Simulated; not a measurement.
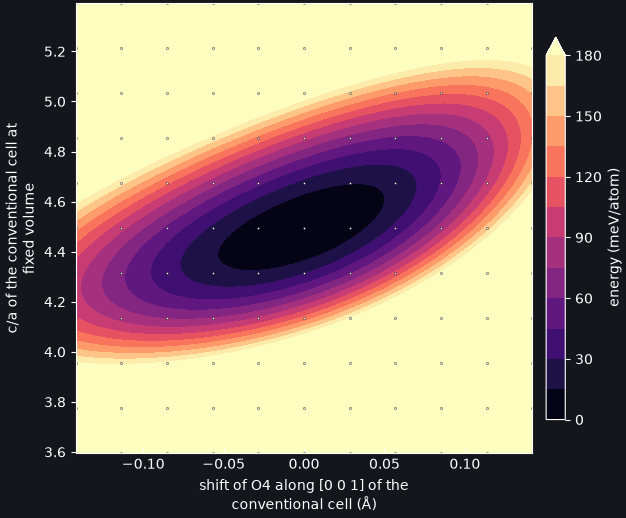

LiCNO (R3m, No. 160; 4 atoms in the cell). The energy is mapped over a free internal coordinate and the cell. Coordinates scanned: (1) shift of O4 along [0 0 1] of the conventional cell, Cartesian (0 0 −1), its symmetry partners moved as symmetry demands (measured in the relaxed cell); (2) c/a of the conventional cell at fixed volume. Nothing is relaxed (all other coordinates fixed). Grid: 11 × 11 points. Points are written as (first, second). Energies are in meV/atom, from the lowest grid point. Level of theory: DFT LDA, scalar-relativistic, plane waves, PAW. Settings: cutoff 520 eV, k-mesh 9×9×9, gaussian smearing 0.05 eV, no spin polarisation.

Drawn: filled contours, dots at the grid points, one colour for all values above the top of the scale. Between grid points the surface is interpolated.

Estimate the position of the minimum and the force constants in these coordinates.

Answer. The interpolated minimum is at the first coordinate ≈ 0.000 Å, the second coordinate ≈ 4.493. The curvatures there are about 75 eV/Å² and 6.7 eV, with a cross term of about −14 eV/Å (per cell of 4 atoms). Round the minimum the valley is strongly tilted: raising the first coordinate shifts the best value of the second coordinate upwards (coupling k₁₂/√(k₁₁k₂₂) about −0.6).

Timing: the run behind this (4 atoms in its input) took 5.8 min (wall time) on one thread of Intel Xeon 6975P-C (Granite Rapids). Launch command: `dft run input.yaml --threads 1 --pin off --max-ram 2048MiB --backend cpu --events-out ev --progress --plain --runs-dir out`. The host was shared, and the program was a development build.
